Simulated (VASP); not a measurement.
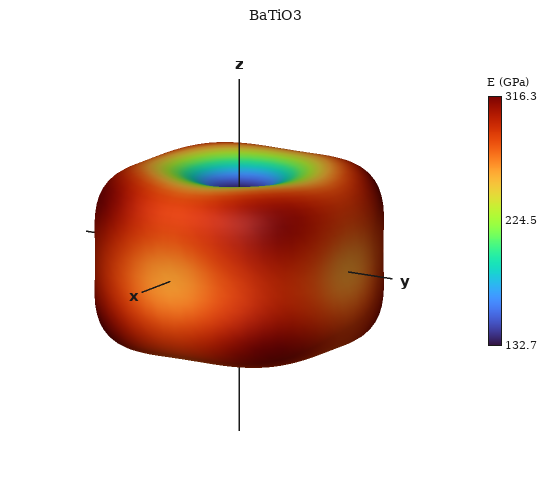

How it was computed, with VASP 6.6.1: plane-wave DFT, no spin polarisation; elastic constants in Voigt order on the axes of the given cell. Level: LDA.

| setting | value |
| --- | --- |
| k mesh | 10×10×10 |
| occupations | Gaussian |
| smearing width | 0.03 eV |
| potentials | VASP PAW LDA potentials, recommended |
| wave cutoff | 600 eV |
| read at | relaxed cell |

Structure:
```yaml
crystal:
  lattice:
    - [3.94156, 0.00000, 0.00000]
    - [0.00000, 3.94156, 0.00000]
    - [0.00000, 0.00000, 3.98942]
  atoms:
    - { symbol: Ba, position: [0.00000, 0.00000, 0.00199] }
    - { symbol: Ti, position: [0.50000, 0.50000, 0.48923] }
    - { symbol: O, position: [0.50000, 0.50000, 0.02215] }
    - { symbol: O, position: [0.50000, 0.00000, 0.51482] }
    - { symbol: O, position: [0.00000, 0.50000, 0.51482] }
```

Caption: Young's modulus as a surface whose radius and colour give its value in each direction for BaTiO₃, space group P4mm (No. 99).

The cell shown is the relaxed one, at which the result was read.

Over all directions E runs from 133 to 316 GPa, a ratio of 2.4. E is 263 GPa along x, 263 GPa along y and 133 GPa along z, and 302 GPa along the body diagonal x + y + z. The Hill averages are K = 159 GPa and G = 107 GPa; K/G = 1.49.

Keep in mind: imaginary modes.

Run time: the LDA elastic-constant run behind this (5 atoms in its input) took 43 min on 2 MPI ranks of AMD EPYC 9R45 (Zen 5). Command: `mpirun -np 2 vasp_std > vasp.out`. The host was shared with other jobs, which can slow a run.
